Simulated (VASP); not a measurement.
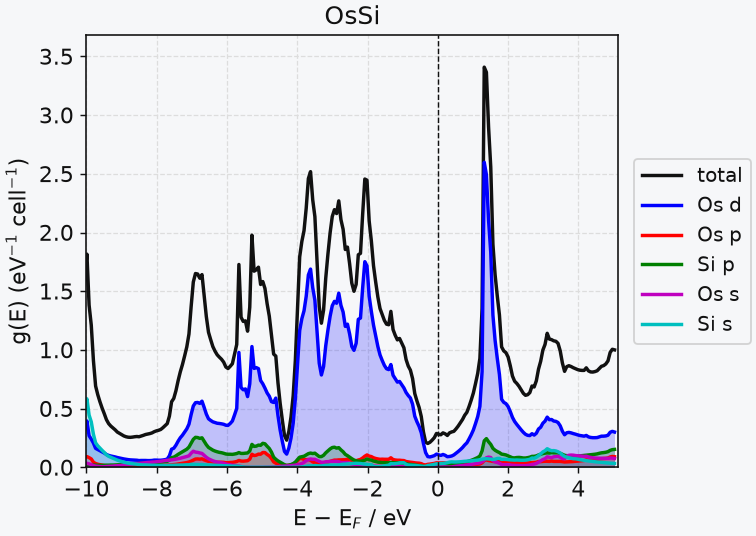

Density of states of CsCl-type OsSi, space group Pm-3m (No. 221), 2 atoms in the cell (cubic a = 2.938 Å). Computed with VASP 6.6.1: optB86b-vdW, VASP PAW PBE potentials, release 64 (Os_pv, Si), no spin polarisation, no spin-orbit coupling, 9×9×9 k mesh in the self-consistent step, 520 eV cutoff, Gaussian smearing of 0.01 eV. Energies are counted from the Fermi level. The partial curves are projected inside the PAW spheres; the rest of the total lies in parts that aren't drawn and between the spheres.

It is a metal. The density of states at the Fermi level is about 0.27 per eV and cell (mean within 0.25 eV), or 0.13 per atom. By projected weight, the states within 0.3 eV of the Fermi level are Os d (56 %), Os p (19 %) and Si s (16 %). The tallest peak in the window is at 1.3 eV; by projected weight it is Os d (81 %).

The density of states was taken on a 14×14×14 mesh. The PAW data sets were made with another functional. Spin-orbit coupling is left out, which matters for Os. The cell comes from a database of computed structures, and whether it is the stable form of this composition wasn't checked.

The VASP run behind this (2 atoms in its input) needed 33 s on one MPI rank of Intel Xeon Platinum 8488C (Sapphire Rapids). Launch command: `mpirun -np 1 vasp_std > vasp.out`. The host was shared with other jobs, which can slow a run.
